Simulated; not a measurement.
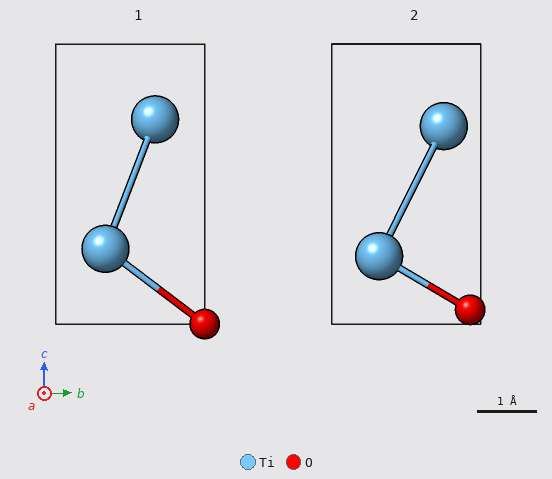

Two geometries of crystalline Ti$_{2}$O (set up in P1), drawn at one scale. One is the start of a relaxation, the other its converged end. Style: ball-and-stick. Shown: the cell of the calculation, along the a axis.

All numbers below come from DFT r2SCAN, scalar-relativistic, plane waves, PAW. (plane-wave cutoff 500 eV; k-point mesh 12 × 12 × 8; occupations gaussian; smearing width 0.15 eV; no spin polarisation; cell and atoms relaxed; force threshold 0.01 eV/Å; at most 80 steps)

### Which one is relaxed?

Structure 1 is the relaxed one. Case: all atoms moved at random, sigma 0.15 Å for each component; relaxed back. The O atom moves most relative to the cell: 0.33 Å along [0 3 −2]. By element the largest moves are O 0.33 Å, Ti 0.26 Å. The drawn cell changes at constant volume: a 2.951 → 2.952 Å (0.0 %), b 2.951 → 2.953 Å (+0.1 %), c 4.814 → 4.811 Å (−0.1 %). Near-neighbour distances that change, for instance: O–Ti 2.685 → 2.140 Å, O–Ti 1.823 → 2.140 Å, O–Ti 2.401 → 2.139 Å, O–Ti 1.894 → 2.139 Å. New near contacts form, among them: O–Ti (2.69 → 2.14 Å). Among the angles between lasting bonds that change: Ti–O–Ti 153.4° → 180.0°, Ti–O–Ti 157.4° → 180.0°, Ti–O–Ti 105.1° → 87.3°. The space group (tolerance 0.01 Å) goes from P1 (No. 1) to P-3m1 (No. 164). After 5 accepted moves (6 points after the start) the energy has fallen by 424 meV per atom. The largest force component goes from 4.3 to 0.0016 eV/Å. The pressure goes from 16.95 to −0.03 GPa. The SCF was repeated once at an unchanged geometry on a basis and grid sized afresh for the cell, which shifted the energy by less than 0.05 meV per atom at most. The run took 2.6 min on 2 threads of Intel(R) Xeon(R) 6975P-C (Granite Rapids), with other jobs on the host, peak memory 0.94 GiB.
